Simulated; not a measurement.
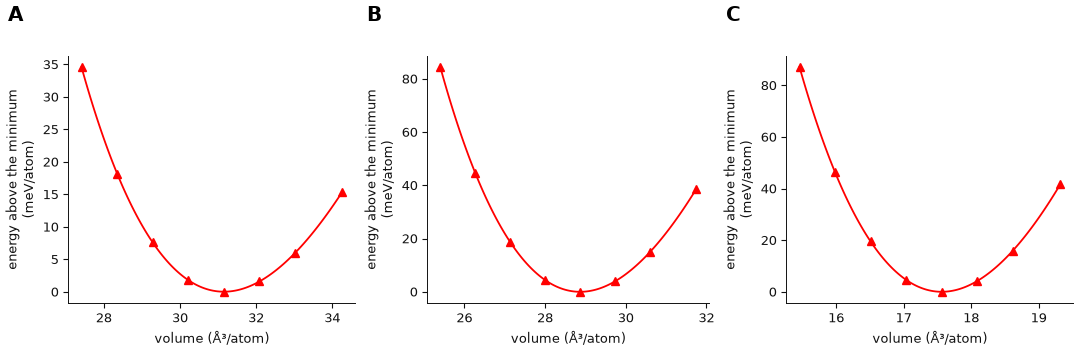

Each panel shows the energy above the minimum against volume for one of these solids: CdSe, P6_3mc (No. 186); KCl, Fm-3m (No. 225); ScAl₃, I4/mmm (No. 139).

How it was computed, with an electronic-structure code: third-order Birch-Murnaghan fit to density functional energies at scaled volumes of the given relaxed cell, shape and atoms relaxed at each volume; energies count from the fitted minimum; plane waves with PAW datasets, Γ-centred k mesh. Level: r2SCAN, no spin polarisation.

Question: Match the panels to the solids.

Answer: A is KCl (energy above the minimum from 0.0 meV/atom to 34.6 meV/atom, V0 31.15 Å³/atom, B0 19.1 GPa); B is CdSe (energy above the minimum from 0.0 meV/atom to 84.4 meV/atom, V0 28.87 Å³/atom, B0 51.4 GPa); C is ScAl₃ (energy above the minimum from 0.0 meV/atom to 87.1 meV/atom, V0 17.56 Å³/atom, B0 89.2 GPa).

Run times: 24 of the runs behind this (inputs of 2 to 4 atoms) needed 3.2 s to 3.2 min of wall time each (median 69 s), on one thread of various AMD EPYC, Arm Neoverse and Intel Xeon processors. The hosts were shared, and the program was a development build.
